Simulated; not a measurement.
Structure data:

```
Co Si
1.0
     3.75651    0.00000    0.00000
     0.00000    3.75651    0.00000
     0.00000    0.00000    5.31251
Co Si
2 4
Direct
  0.00000 0.00000 0.00000
  0.50000 0.50000 0.50000
  0.00000 0.50000 0.77824
  0.00000 0.50000 0.27824
  0.50000 0.00000 0.27824
  0.50000 0.00000 0.77824
```

### Work out the structure from the coordinates.

The stoichiometry is CoSi2. Space group: I4mm (No. 107). Lattice: body-centred tetragonal. The cell has 6 atoms, namely 2 Co, 4 Si. The polyhedra are CoSi8 cubes; they share edges. The Co atoms are each bonded to eight Si in a distorted cubic arrangement at 2.22 to 2.39 Å. The neighbours of Si are four Co in a distorted tetrahedral arrangement at 2.22 to 2.39 Å. The bonds build a three-dimensional framework.

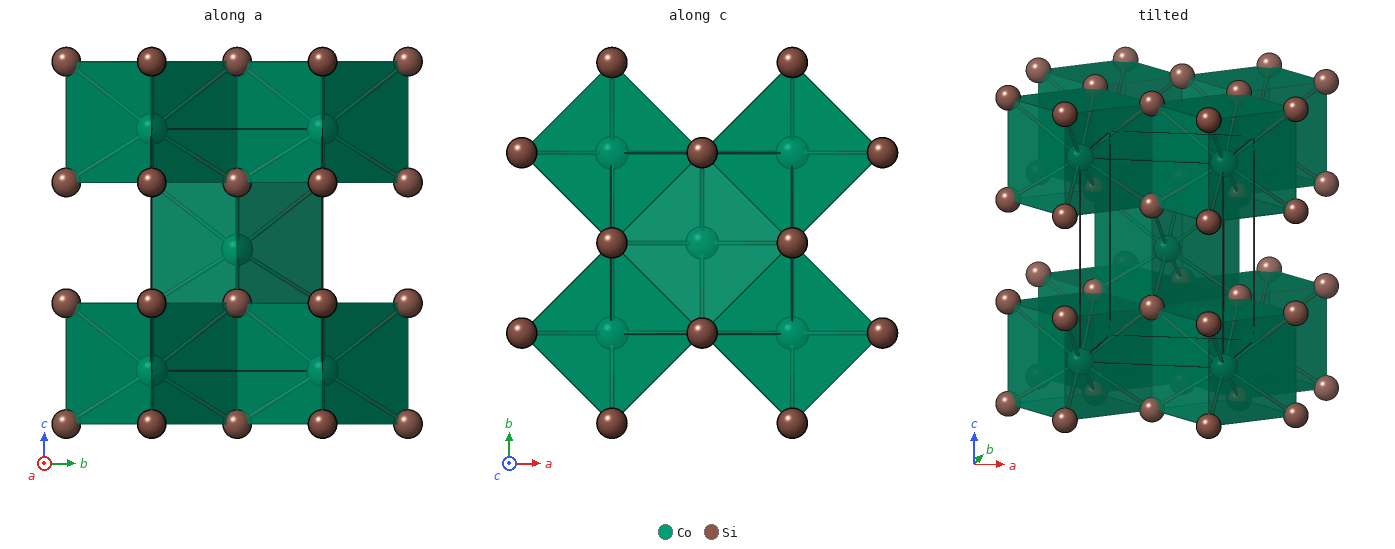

We look at a polyhedral model of the crystal along the a axis, along the c axis and slightly off an axis. The wireframe shows the conventional unit cell. Some atoms of the next cells are drawn as well. Colours: cobalt teal, silicon brown.

The model was built from a structure as deposited in the Crystallography Open Database. The cell was then strained or its atoms displaced on purpose. It went into a calculation with the program.

At this level of theory the cell isn't at rest (force components up to 1.9 eV/Å), so its distances can differ from those at equilibrium, the more so the softer the solid.

Cost: the PBEsol single point behind this (3 atoms in its input) needed 9.8 s (wall time) on one thread of Intel Xeon 6975P-C (Granite Rapids), with a peak memory of 0.54 GiB. The command was `dft run input.yaml --threads 1 --pin off --max-ram 2560MiB --backend cpu --events-out ev --progress --plain --runs-dir out`. The host was shared with other jobs. The program was a development build.
